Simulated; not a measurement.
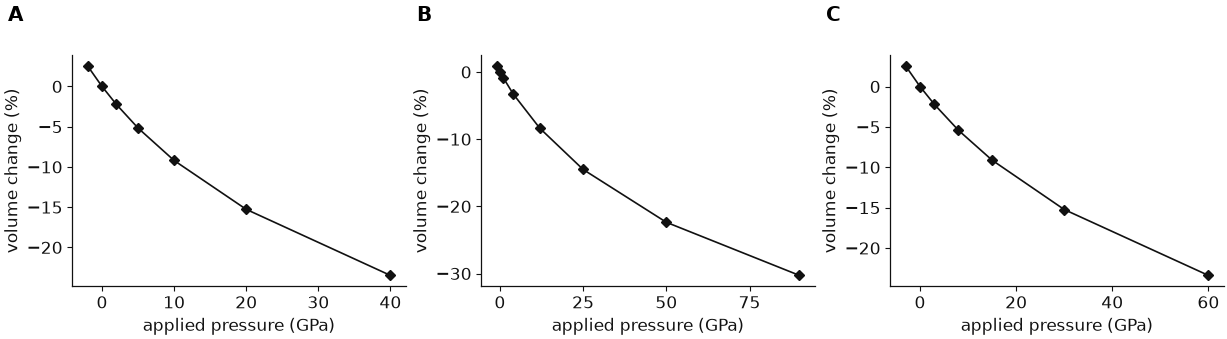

Each panel shows the volume change against applied pressure for one of these solids: TiGa₃, I4/mmm (No. 139), 15.4 Å³/atom; YSe, Fm-3m (No. 225), 23.9 Å³/atom; ZrGeS, P4/nmm (No. 129), 17.8 Å³/atom.

Calculation: volume, enthalpy and cell of a crystal along a series of hydrostatic pressures at zero temperature, keeping its symmetry; changes are against the given cell; the k mesh follows the cell and the gap; plane waves with PAW datasets, Γ-centred k mesh; energies extrapolated to zero smearing. Level: r2SCAN, no spin polarisation.

> Match the panels to the solids.

A is YSe (volume change from −23.48 % to 2.55 %); B is TiGa₃ (volume change from −30.28 % to 0.90 %); C is ZrGeS (volume change from −23.39 % to 2.55 %).

For TiGa₃, limits of the calculation: far from the equilibrium volume.

For YSe, limits of the calculation: no spin polarisation, a magnetic state may lie lower; odd electron count without spin.

For ZrGeS, limits of the calculation: far from the equilibrium volume.

Run times: 22 timed runs behind this (inputs of 2 to 6 atoms) needed 23 s to 3.7 min of wall time each (median 2.5 min), on 1 to 2 threads of various AMD EPYC, Arm Neoverse and Intel Xeon processors. The hosts were shared with other jobs. The program was a development build.
